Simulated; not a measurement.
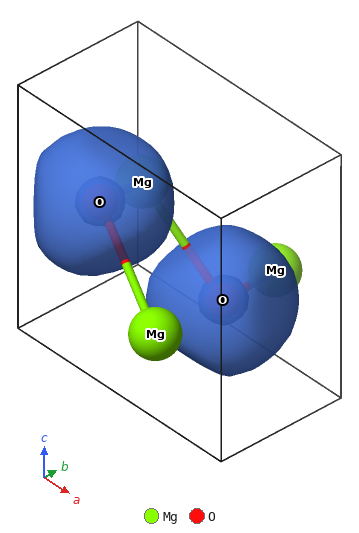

*MgO. Isosurface of the ELF at 0.65 (blue), seen slightly off an axis. Only the valence region is drawn (cores and ρ < 0.01 e/Å³ removed). Sticks mark near contacts.*

Space group P2₁; a cell that goes back to a database of computed crystals (as listed there, or changed since), not necessarily the ambient phase; PAW files of the earlier set (soft_1).

The calculation used DFT PBE, scalar-relativistic, plane waves, PAW.

**Where are the electrons localised?**

The surface consists of two regions wrapped around O (the valence shell of each), counted in one cell of 4 atoms. Any copies at cell faces, edges or corners count once. Profiles from the grid: Mg–O (1.99 Å): the ELF peaks at about 0.85 in the valence shell of O, 0.7 Å from its nucleus, and is about 0.35 at the midpoint: a largely ionic contact.

**Does the calculation make it a metal, or give it a gap?**

It is gapped, with a Kohn–Sham gap of 3.4 eV at the computed k-points (the band edges may lie off the mesh, which would make the gap smaller).

Run time: the PBE single point behind this (4 atoms in its input) took 47 s of wall time on one thread of Arm Neoverse N1, with a peak memory of 0.45 GiB. The host was shared, so the time is rough. The program was a development build.
